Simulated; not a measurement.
Cell and atoms:

Space group R-3m:H (No. 166). a = 3.833 Å, b = 3.833 Å, c = 12.135 Å, α = 90.00°, β = 90.00°, γ = 120.00°
| atom | site | symmetry | x | y | z |
| --- | --- | --- | --- | --- | --- |
| Ca | 3a | -3m | 0.0000 | 0.0000 | 0.0000 |
| C | 6c | 3m | 0.3333 | 0.6667 | 0.2188 |

Give a crystallographic description of this input.

Answer. The material is CaC$_{2}$. Space group: R-3m (No. 166). Lattice: rhombohedral (trigonal R). With Z = 3, the cell contains 3 Ca, 6 C. Ca is coordinated by six C in an octahedral arrangement at 2.61 Å. Each C has three Ca and one C (2.61 Å to Ca, 1.26 Å to C). The bonds build a three-dimensional framework.

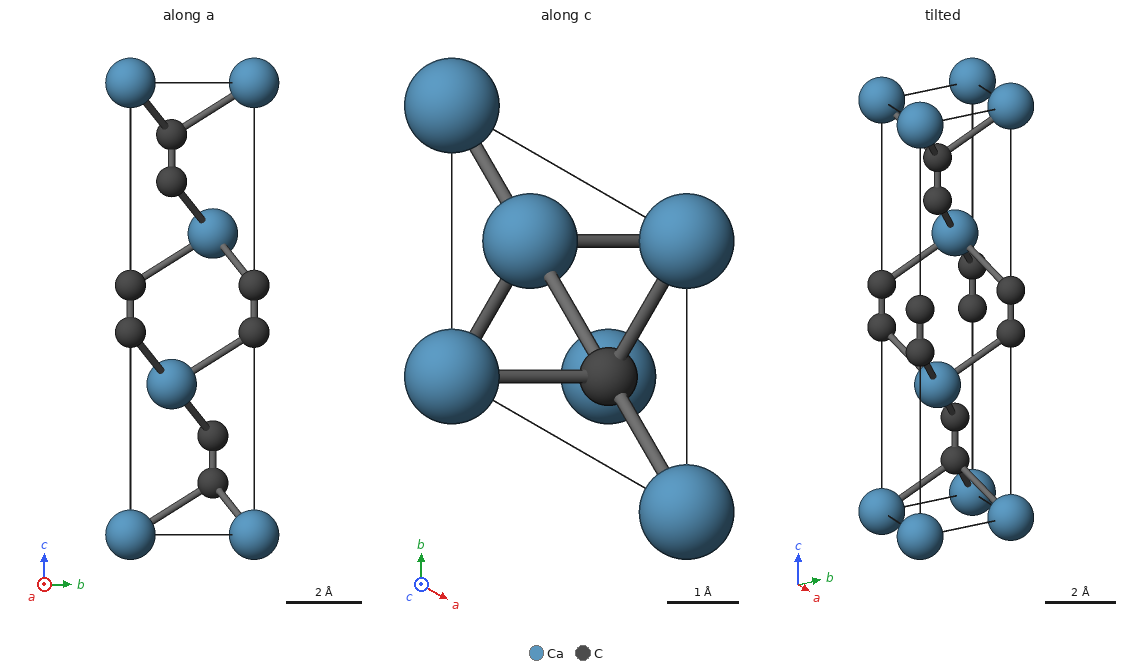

View along the a axis, along the c axis and slightly off an axis, drawn as a ball-and-stick model. One conventional unit cell is outlined, and atoms on its boundary appear in each equivalent place.

The initial geometry was a structure listed in the Materials Project. Later steps of the study changed the cell or its atoms. It was set up as input for a calculation with the program.

Time and hardware: the r2SCAN cell relaxation behind this (9 atoms in its input) was stopped at its time limit after 2.1 min of wall time on one thread (processor not recorded). The program was a development build.
